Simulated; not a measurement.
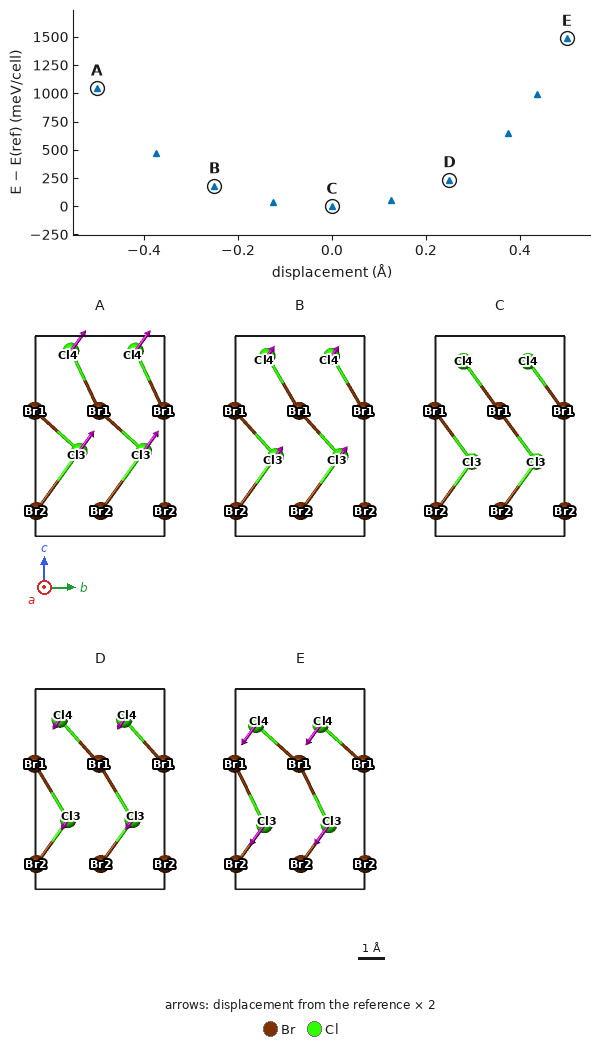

A crystal of BrCl (Cmc2_1): the whole Cl sublattice is shifted rigidly, towards the nearest copy of atom 2 (Br) at 2.380 Å, all else fixed. The lettered frames are marked on the plot. Style: ball-and-stick. Shown: the conventional cell (2 times the calculation's cell), along the a axis. Purple arrows: displacements from the reference. Lengths and directions refer to the drawn axes.

Computed with DFT PBEsol, scalar-relativistic, plane waves, PAW. Set-up: plane-wave cutoff 420 eV; k-point mesh 6 × 6 × 4; occupations gaussian; smearing width 0.05 eV; no spin polarisation. Energies (free energies at the smearing named) are counted from the cell as listed in its source, which wasn't relaxed.

Q: What does the scan show?

A: The lowest computed point lies at the displacement 0.00 Å (0 meV/cell). At the ends of the scan the energy is 1047 meV/cell (−0.50 Å) and 1487 meV/cell (0.50 Å). The well is lopsided: at ±0.5000 Å the energy is 1.4 times higher on the positive side. At the highest point the shortest interatomic distance is 1.88 Å, against 2.38 Å in the reference. The distortion takes the space group from Cmc2_1 to Cm.

Timing: 10 of the runs behind this (PBEsol single point; inputs of 4 atoms) took 2.9 to 4 s of wall time each (median 3.8 s), on one thread (processor not recorded). The program was a development build.
